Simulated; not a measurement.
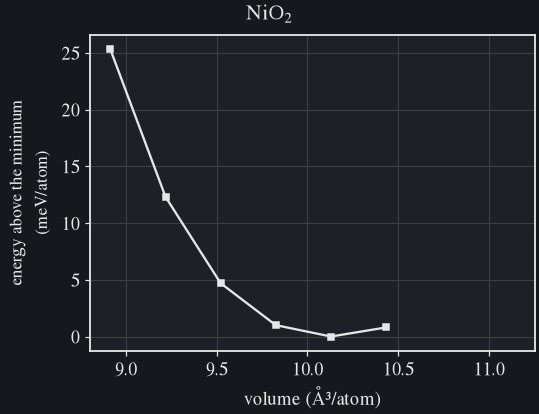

Plotted: energy above the minimum against volume for NiO₂, space group P-3m1 (No. 164).

Cell as given: a = 2.814 Å, b = 2.814 Å, c = 4.432 Å, α = 90.00°, β = 90.00°, γ = 120.00°; 3 atoms.

Method: third-order Birch-Murnaghan fit to density functional energies at scaled volumes of the given relaxed cell, shape and atoms relaxed at each volume (as far as symmetry leaves them free); energies count from the fitted minimum; plane waves with PAW datasets, Γ-centred k mesh. Level: PBE with D3(BJ), no spin polarisation.

wave cutoff 420 eV; k mesh 12×12×6; occupations Gaussian; smearing width 0.02 eV.

The points at volume 10.738 Å³/atom and 11.143 Å³/atom are left out of the plot. What values does the calculation give there?

```json
{"volume (Å³/atom)": "10.738", "energy above the minimum (meV/atom)": "2.8"}
{"volume (Å³/atom)": "11.143", "energy above the minimum (meV/atom)": "6.4"}
```

Caveats: pressure derivative unusual; run without spin, though Ni often carries a moment.

Time and hardware: 8 of the runs behind this (inputs of 3 atoms) took 12 to 86 s of wall time each (median 12 s), on one thread of Intel Xeon 6975P-C (Granite Rapids) or Intel Xeon at 2.5 GHz (Skylake/Cascade Lake). The hosts were shared, and the program was a development build.
